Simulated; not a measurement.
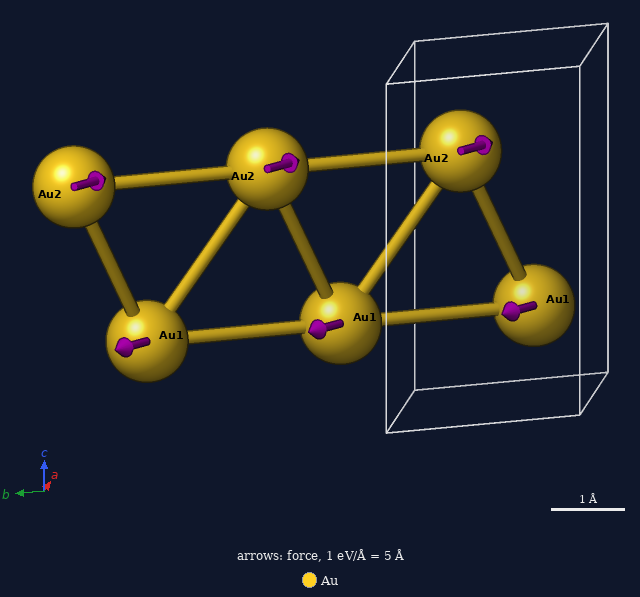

Starting geometry of crystalline Au (set up in Cmcm) (coarse preliminary run) with the computed forces as purple arrows. The picture is a ball-and-stick view of the cell of the calculation, repeated 1 × 3 × 1 with one cell outlined, seen from a free direction.

Case: as before, with the keys of group bands set back to the reference's.

Computed with DFT PBE+U, scalar-relativistic, plane waves, PAW. (plane-wave cutoff 420 eV; occupations methfessel paxton; smearing width 0.014 eV; no spin polarisation; cell relaxed at fixed shape; force threshold 0.04 eV/Å; at most 5 steps)

What follows when this structure is relaxed?

It isn't relaxed: the largest force vector, on Au atoms, is 0.15 eV/Å. The atoms end up moving mostly along the starting forces (cosine between the two patterns 1.00). The largest moves relative to the cell, 0.060 Å, are those of Au1 and Au2. Au1 goes along [−1 1 0]. The volume changes by +5.3 %, with a = b 2.920 → 2.970 Å (+1.7 %), c 4.893 → 4.978 Å (+1.7 %). Among the contacts that change: Au1–Au2 2.954 → 3.043 Å, Au1–Au1 2.920 → 2.970 Å, Au1–Au1 (another image) 2.823 → 2.871 Å, Au1–Au2 (another image) 2.974 → 2.958 Å. The space group stays Cmcm (No. 63). After 3 accepted moves (5 points after the start) the energy has fallen by 49.3 meV per cell of the calculation. The largest force component goes from 0.15 to 0.0029 eV/Å. The pressure goes from 7.47 to 0.00 GPa. The line search rejected the trial step at point 1 of the run, counted from 0. At 1 point the geometry stayed and the basis and grid were re-selected for the new cell (energy shift of 0.5 meV per cell of the calculation at most each time).

The PBE+U cell relaxation behind this (2 atoms in its input) needed 14 s of wall time on one thread (processor not recorded). The command was `dft run input.yaml --threads 1 --pin off --max-ram 1331MiB --backend cpu --events-out ev --progress --plain --runs-dir out`. The program was a development build.
